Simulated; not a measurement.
Consider Ti₃Hg.

Space group Pm-3n; the calculation finds a residual pressure of about −5 GPa at this fixed cell. Spin-orbit coupling, left out here, splits and shifts the levels of such heavy elements, by tenths of an eV up to several eV.

```
Ti Hg
1.0
     5.18700    0.00000    0.00000
     0.00000    5.18700    0.00000
     0.00000    0.00000    5.18700
Ti Hg
6 2
Direct
  0.25000 0.00000 0.50000
  0.50000 0.75000 0.00000
  0.75000 0.00000 0.50000
  0.50000 0.25000 0.00000
  0.00000 0.50000 0.75000
  0.00000 0.50000 0.25000
  0.00000 0.00000 0.00000
  0.50000 0.50000 0.50000
```

Computed with an electronic-structure code, DFT PBEsol, scalar-relativistic, plane waves, PAW.

Question: Which states lie at the band edges, or at the Fermi level if it is a metal?

Answer: The calculation finds no gap at the Fermi level. The states at the Fermi level: Ti 3d (95 %) by Löwdin projection on a minimal orbital set; in space Ti about 85 % and Hg about 15 %.

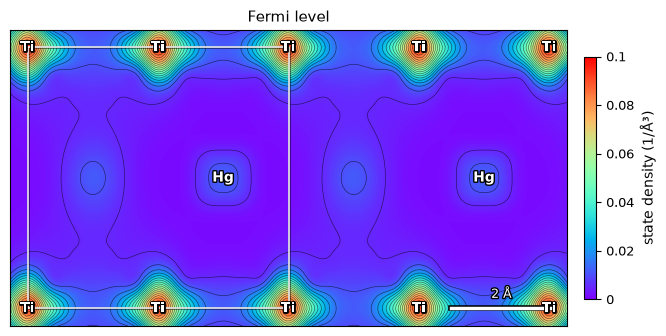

Computed densities of these states (window −0.25 to +0.25 eV about the Fermi level) on the (100) plane of the conventional cell.

In a PAW calculation such maps are meaningful between the atoms, not at the nuclei.

The run took 31 s on 2 threads of Arm Neoverse N1, on a shared host, peak memory 0.58 GiB.
